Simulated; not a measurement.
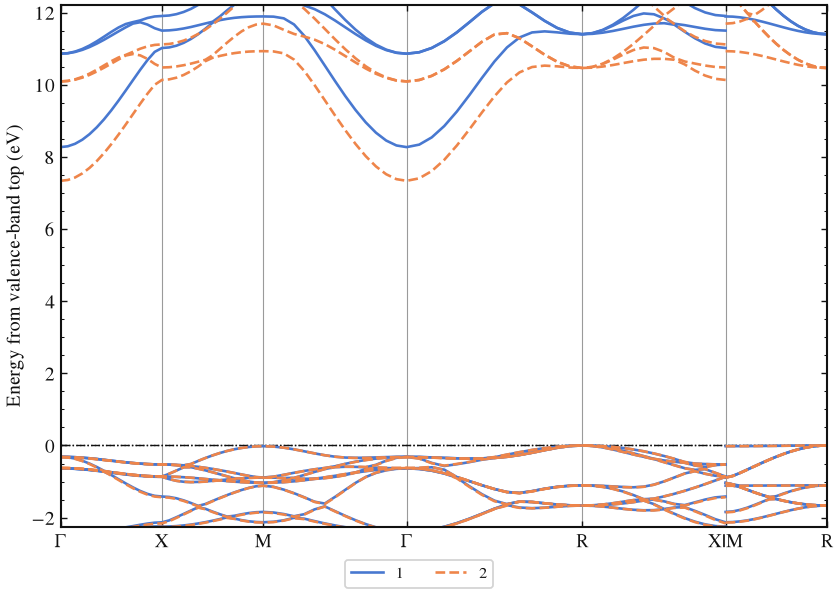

Band structures of cubic perovskite-type KMgF$_{3}$, space group Pm-3m (No. 221), 5 atoms in the cell (cubic a = 3.986 Å), by two methods on the same cell. Each is counted from its own valence-band top.

Which curve is which? The methods: PBE, r2SCAN.

1 is r2SCAN; 2 is PBE. r2SCAN gives a gap of 8.27 eV along the path and PBE gives a gap of 7.33 eV along the path.

Settings. r2SCAN: built-in PAW, no spin polarisation, no spin-orbit coupling, 7×7×7 k mesh, 500 eV cutoff, Fermi-Dirac smearing of 0.05 eV. PBE: built-in PAW, no spin polarisation, no spin-orbit coupling, 7×7×7 k mesh, 420 eV cutoff, Fermi-Dirac smearing of 0.05 eV.

The cell is at 4 GPa in PBE and −0 GPa in r2SCAN. LDA, GGA and most meta-GGA functionals understate gaps. r2SCAN: the PAW data sets were made with another functional.

Wall times with 5 atoms in the input: PBE band structure, 3.9 s on 2 threads of Intel Xeon at 2.7 GHz; r2SCAN band structure, 5.1 s on 2 threads of Intel Xeon 6975P-C (Granite Rapids). Each time covers all that its run computed. The hosts were shared, and the program was a development build.
